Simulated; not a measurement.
AlGaN₂ (interface cell)

Input file:

```
crystal:
  lattice:
    - [3.1825784856, 0.0, 0.0]
    - [0.0, 5.1854260791, 0.0]
    - [12.7303139424, 0.0, 21.6251080576]
  atoms:
    - { symbol: Ga, position: [0.907514913, 0.0008058928, 0.0231212717] }
    - { symbol: "N", position: [0.907514913, 0.6241941072, 0.0231212717] }
    - { symbol: Ga, position: [1.2375770296, 0.5008058928, 0.0656057426] }
    - { symbol: "N", position: [1.2375770296, 0.1241941072, 0.0656057426] }
    - { symbol: Ga, position: [0.8977012629, 0.0008058928, 0.1505746843] }
    - { symbol: "N", position: [0.8977012629, 0.6241941072, 0.1505746843] }
    - { symbol: Ga, position: [1.2277633796, 0.5008058928, 0.1930591551] }
    - { symbol: "N", position: [1.2277633796, 0.1241941072, 0.1930591551] }
    - { symbol: Ga, position: [0.8878876128, 0.0008058928, 0.2780280968] }
    - { symbol: "N", position: [0.8878876128, 0.6241941072, 0.2780280968] }
    - { symbol: Ga, position: [1.2179497295, 0.5008058928, 0.3205125676] }
    - { symbol: "N", position: [1.2179497295, 0.1241941072, 0.3205125676] }
    - { symbol: Ga, position: [0.8780739628, 0.0008058928, 0.4054815093] }
    - { symbol: "N", position: [0.8780739628, 0.6241941072, 0.4054815093] }
    - { symbol: Ga, position: [1.2081360794, 0.5008058928, 0.4479659802] }
    - { symbol: "N", position: [1.2081360794, 0.1241941072, 0.4479659802] }
    - { symbol: Al, position: [0.8737874079, -0.0019360196, 0.531553148] }
    - { symbol: "N", position: [0.8711031679, 0.6219360196, 0.532224208] }
    - { symbol: "N", position: [1.2151068743, 0.1219360196, 0.5712232814] }
    - { symbol: Al, position: [1.2124226342, 0.4980639804, 0.5718943414] }
    - { symbol: Al, position: [0.883601058, -0.0019360196, 0.6540997355] }
    - { symbol: "N", position: [0.880916818, 0.6219360196, 0.6547707955] }
    - { symbol: "N", position: [1.2249205243, 0.1219360196, 0.6937698689] }
    - { symbol: Al, position: [1.2222362843, 0.4980639804, 0.6944409289] }
    - { symbol: Al, position: [0.8934147081, -0.0019360196, 0.776646323] }
    - { symbol: "N", position: [0.8907304681, 0.6219360196, 0.777317383] }
    - { symbol: "N", position: [1.2347341744, 0.1219360196, 0.8163164564] }
    - { symbol: Al, position: [1.2320499344, 0.4980639804, 0.8169875164] }
    - { symbol: Al, position: [0.9032283582, -0.0019360196, 0.8991929105] }
    - { symbol: "N", position: [0.9005441181, 0.6219360196, 0.8998639705] }
    - { symbol: "N", position: [1.2445478245, 0.1219360196, 0.9388630439] }
    - { symbol: Al, position: [1.2418635845, 0.4980639804, 0.9395341039] }
basis:
  ecutwfc: 420
kpoints:
  mp_grid: { grid: [8, 5, 1] }
hamiltonian:
  xc: pbesol
scf:
  occupations: { method: gaussian, width: 0.02 }
output:
  forces: true
  stress: true
  eigenvalues: true
  populations: true
  write_density: true
  write_potential: true
  elf: true
  volumetric_format: npy
relax:
  adjacent_minimum: "off"
  f_tol: 0.02
  max_steps: 70
  cell: { fix: [a, b, gamma], stress_tol: 0.15 }
```

Run with:

```sh
dft run input.yaml --threads 4 --pin off --max-ram 10240MiB --backend cpu --events-out ev --progress --plain --runs-dir out
```

The fields are those of the relaxed geometry.

Computed pressure about −4 GPa in this cell.

Level of theory: DFT PBEsol, scalar-relativistic, plane waves, PAW.

In a PAW calculation such maps are meaningful between the atoms, not at the nuclei.

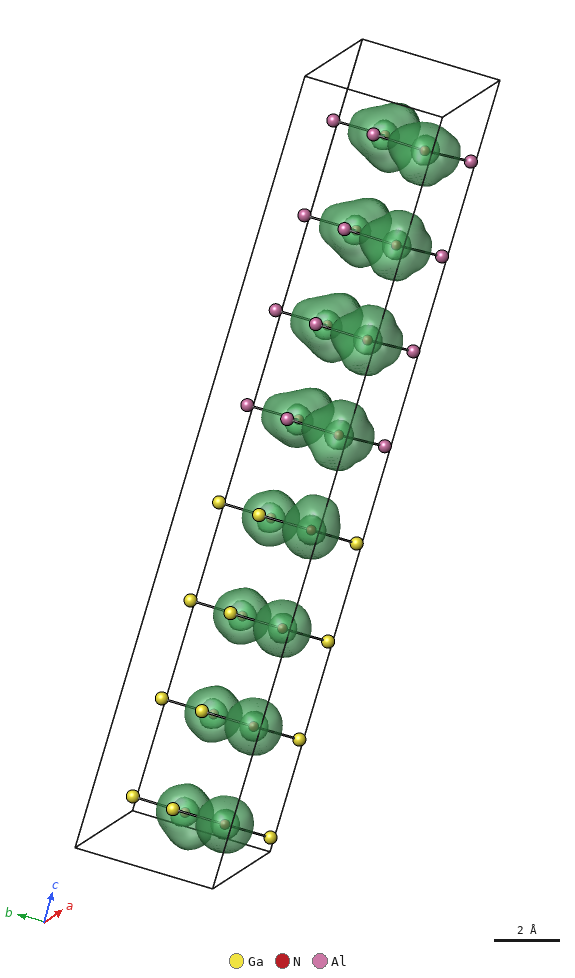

Figure 1. Isosurface of the ELF at 0.7 (green), seen at an oblique angle. Only the valence region is drawn (cores and ρ < 0.01 e/Å³ removed). Sticks mark near contacts.

> Describe the localisation domains.

At this value the surface marks out ten regions on N in which the atom's valence shell and bonds are merged and six regions wrapped around N (the valence shell of each), counted in one cell of 32 atoms. Any copies at cell faces, edges or corners count once. Profiles from the grid: Al–N (1.89 Å): the ELF peaks at about 0.90 between the atoms (a polar covalent bond). Ga–N (1.94 Å): the ELF peaks at about 0.85 in the valence shell of N, 0.7 Å from its nucleus, and is about 0.50 at the midpoint.

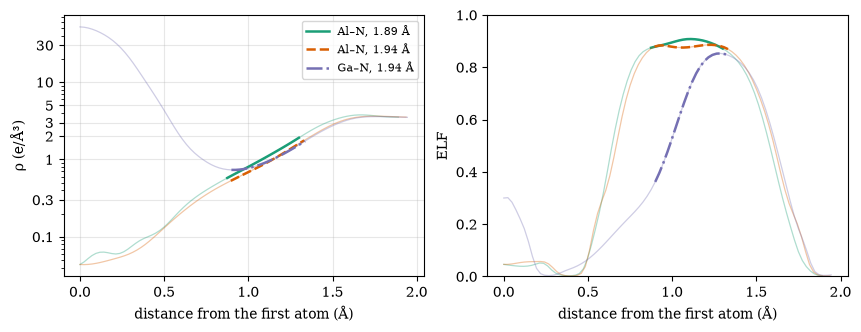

Figure 2. Valence pseudo-density and ELF along straight lines between neighbouring atoms. Thin, pale parts lie inside the atomic spheres.

> What can be read from the curves?

Al–N (1.89 Å): the density is about 0.7 e/Å³ at the midpoint; the ELF peaks at about 0.90 between the atoms: a shared but strongly polarised pair.
Al–N (1.94 Å): ρ at the midpoint is about 0.64 e/Å³; the ELF peaks at about 0.90 in the valence shell of N, 0.7 Å from its nucleus, and is about 0.90 at the midpoint.
Ga–N (1.94 Å): the density is about 0.75 e/Å³ at the midpoint; the ELF peaks at about 0.85 in the valence shell of N, 0.7 Å from its nucleus, and is about 0.50 at the midpoint.

> Does the calculation make it a metal, or give it a gap?

It is gapped, with a Kohn–Sham gap of 2.4 eV on the k-point mesh, an upper bound to the gap of this method.

The PBEsol cell relaxation behind this (32 atoms in its input) took 4.9 min of wall time on 4 threads of Intel Xeon at 2.5 GHz (Skylake/Cascade Lake), with a peak memory of 1.6 GiB. The host was shared with other jobs. The program was a development build.
